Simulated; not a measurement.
System: InSb, space group F-43m (No. 216).

The given structure:
```yaml
crystal:
  lattice:
    - [0.00000, 3.27809, 3.27809]
    - [3.27809, 0.00000, 3.27809]
    - [3.27809, 3.27809, 0.00000]
  atoms:
    - { symbol: In, position: [0.00000, 0.00000, 0.00000] }
    - { symbol: Sb, position: [0.75000, 0.75000, 0.75000] }
```

Method: plane-wave density functional theory, PAW datasets, Gaussian smearing 0.15 eV: harmonic lattice thermodynamics at fixed volume from displacements in the supercell given; kB is Boltzmann's constant. Level: r2SCAN, no spin polarisation.

PAW set soft_2; wave cutoff 500 eV; k mesh of unit cell 10×10×10; supercell (2, 2, 2).

Describe the result: the phonon free energy and phonon entropy against temperature. The temperature takes the values 100, 200, 300, 400, 500, 600, 700, 800, 900, 1000 K.

The phonon free energy falls from 12 meV/atom at temperature 100 K to −507 meV/atom at 1000 K. The phonon entropy rises from 2.371 kB/atom at temperature 100 K to 8.896 kB/atom at 1000 K. The zero point phonon energy is 21.7 meV/atom.

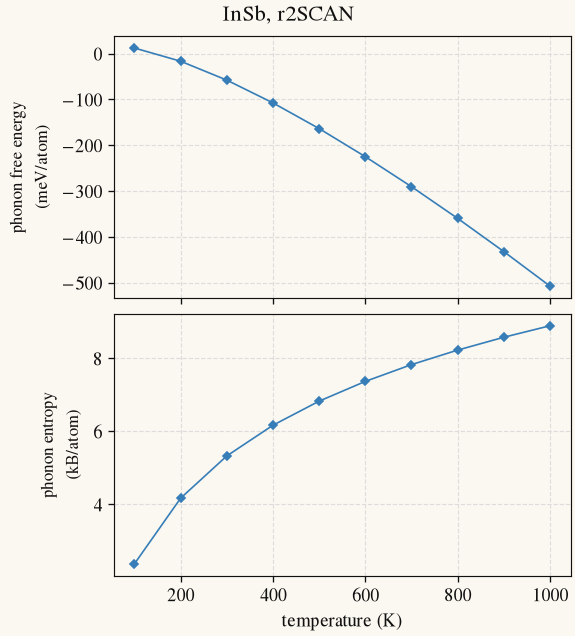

Note: a metal or a gap under 0.1 eV, low and unstable modes depend on mesh and smearing.

Run time: the r2SCAN phonon run behind this needed 13 min (wall time) on 4 threads of Intel Xeon at 2.5 GHz (Skylake/Cascade Lake), with a peak memory of 5.6 GiB. The command was `dft run input.yaml --threads 4 --pin off --max-ram 7168MiB --backend cpu --events-out ev --progress --plain --runs-dir out`. The host was shared with other jobs. The program was a development build.
